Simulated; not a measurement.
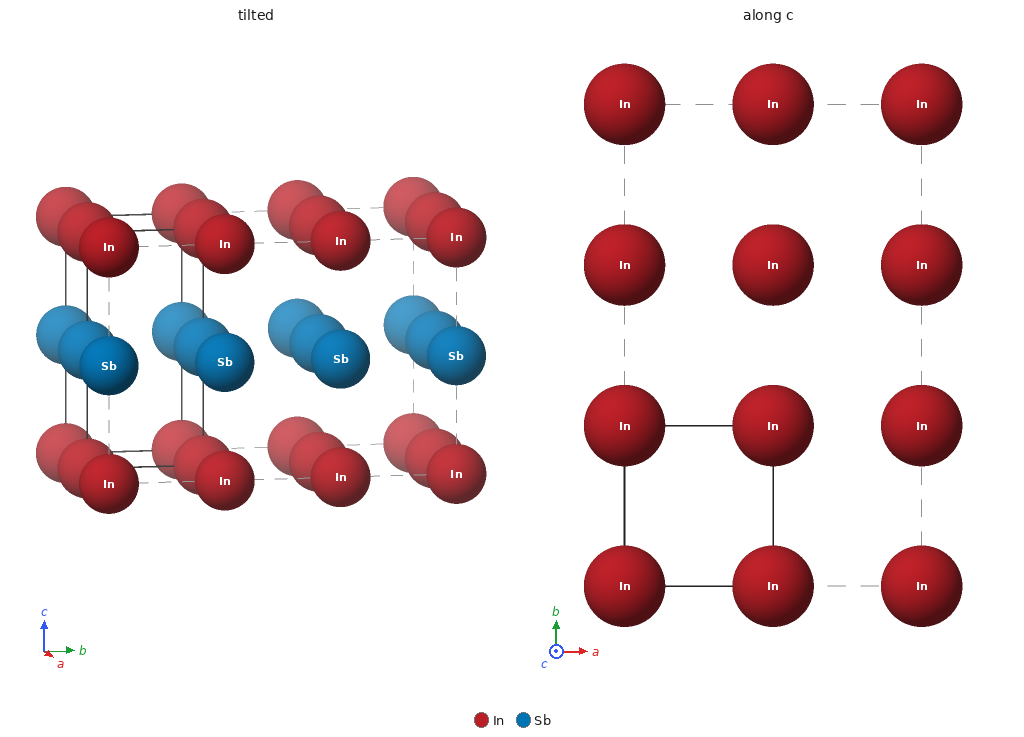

Shown here is a spheres-only view of the crystal, taken slightly off an axis and along the c axis. The solid frame is a single conventional unit cell within a 2×3×1 block. Cell: a = 2.829 Å, b = 3.058 Å, c = 6.183 Å, α = 90.00°, β = 90.00°, γ = 90.00°.

Describe the arrangement of the atoms.

The solid is InSb. The structure has Pmmm (No. 47) symmetry and a primitive orthorhombic lattice. Atoms per cell: 2 (1 In, 1 Sb).

The starting point was a structure listed in the Materials Project. The cell was then strained or its atoms displaced on purpose. An electronic-structure calculation with the program was run on it.

At this level of theory the cell isn't at rest (compressed, at 6 GPa), so its distances can differ from those at equilibrium, the more so the softer the solid.

The r2SCAN single point behind this (2 atoms in its input) took 40 s on one thread of Intel Xeon 6975P-C (Granite Rapids), with a peak memory of 1.1 GiB. The host was shared, so the time is rough. The program was a development build.
